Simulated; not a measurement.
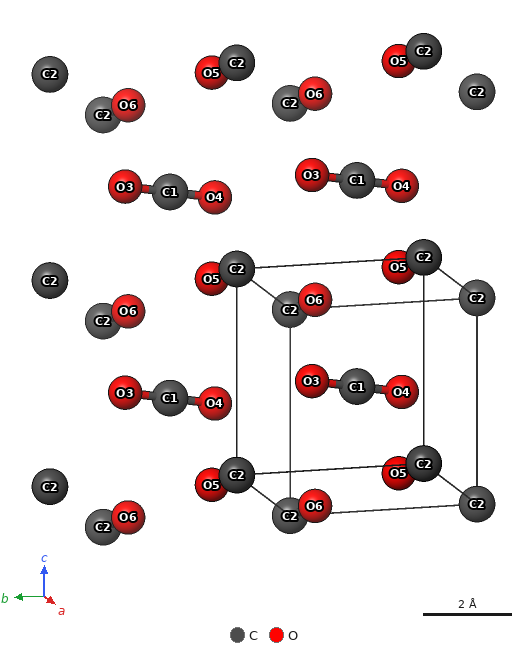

The starting point is a crystal of CO2 (set up in P4_2/mnm). Style: ball-and-stick. Shown: the cell of the calculation, repeated 1 × 2 × 2 with one cell outlined, from a free direction.

Method: DFT PBE+D3(BJ), scalar-relativistic, plane waves, PAW. (plane-wave cutoff 420 eV; k-point mesh 6 × 6 × 6; occupations gaussian; smearing width 0.02 eV; no spin polarisation)

Now this is done to it. The volume is changed by −6.0 %. The cell's shape and the atoms are relaxed at that volume.

Input
```yaml
crystal:
  lattice:
    - [4.3460005046, 0.0, 0.0]
    - [0.0, 4.3460005046, 0.0]
    - [0.0, 0.0, 4.6898629478]
  atoms:
    - { symbol: C, position: [0.5, 0.5, 0.5] }
    - { symbol: C, position: [0.0, 0.0, 0.0] }
    - { symbol: O, position: [0.3118058048, 0.6881941952, 0.5] }
    - { symbol: O, position: [0.6881941952, 0.3118058048, 0.5] }
    - { symbol: O, position: [0.1881941952, 0.1881941952, 0.0] }
    - { symbol: O, position: [0.8118058048, 0.8118058048, 0.0] }
basis:
  ecutwfc: 420
kpoints:
  mp_grid: { grid: [6, 6, 6] }
hamiltonian:
  xc: pbe
  dispersion: d3bj
scf:
  occupations: { method: gaussian, width: 0.02 }
output:
  forces: true
  stress: true
  eigenvalues: true
relax:
  adjacent_minimum: "off"
  f_tol: 0.01
  max_steps: 30
  cell: { stress_tol: 0.1, fix: [volume] }
```

Question: Predict the response.

Answer: Cell: a = b 4.427 → 4.353 Å (−1.7 %), c 4.809 → 4.675 Å (−2.8 %). Volume −6.0 %. The largest moves relative to the cell, 0.019 Å, are those of O3, O4, O5 and O6. O3 goes along [−1 1 0]. C stays in place. The space group stays P4_2/mnm (No. 136). It costs 1.5 meV per atom. The pressure goes from 0.0 to 0.5 GPa. The gap on the k-mesh: 6.55 eV before, 6.59 eV after.

Drawn alike, the variant:

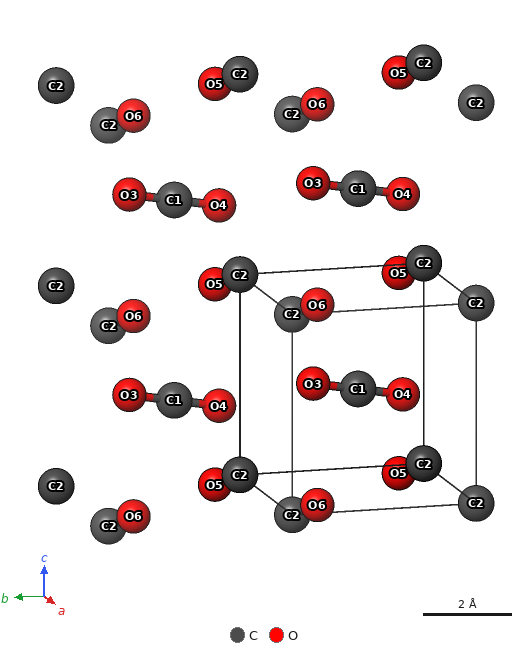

Wall times with 6 atoms in the input: PBE+D3(BJ) cell relaxation, 4.1 s on 2 threads of Arm Neoverse V2; PBE+D3(BJ) fixed-volume relaxation, 7.8 s on one thread (processor not recorded). Each time covers all that its run computed. Some hosts were shared with other jobs. The program was a development build.
